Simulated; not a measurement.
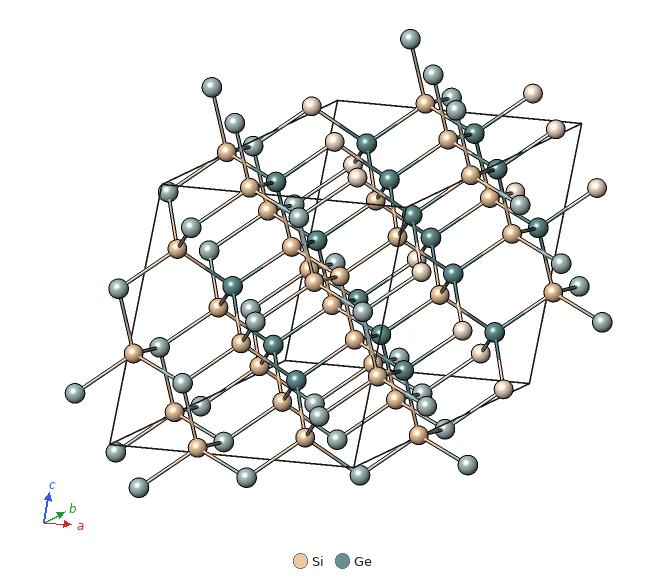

A ball-and-stick picture of a crystal structure, seen from a general direction. Thin lines show the simulation cell, with boundary atoms drawn in all their periodic places. Atoms of adjacent cells appear where they bond to atoms in the box, in fainter colours. Cell: a = 9.435 Å, b = 9.435 Å, c = 9.435 Å, α = 77.64°, β = 77.64°, γ = 77.64°.

Give a description of the structure.

Its composition is Si₁₉Ge₁₇. Its lattice is rhombohedral (trigonal R), its space group R3m (No. 160). One cell contains 19 Si, 17 Ge, 36 atoms in all. Around each Ge lie four Si in a tetrahedral arrangement at about 2.4 Å. From the bonds in the picture, the coordination numbers come out as Si 4. The bonds build a three-dimensional framework.

It goes back to a structure listed in the Materials Project, repeated into a supercell with a point defect put in. The atoms were relaxed in a fixed cell with DFT PBE, scalar-relativistic, plane waves, PAW.

Run time: the PBE relaxation behind this (36 atoms in its input) took 10 min (wall time) on 4 threads of AMD EPYC (Zen 3), with a peak memory of 3.2 GiB. The host was shared, and the program was a development build.
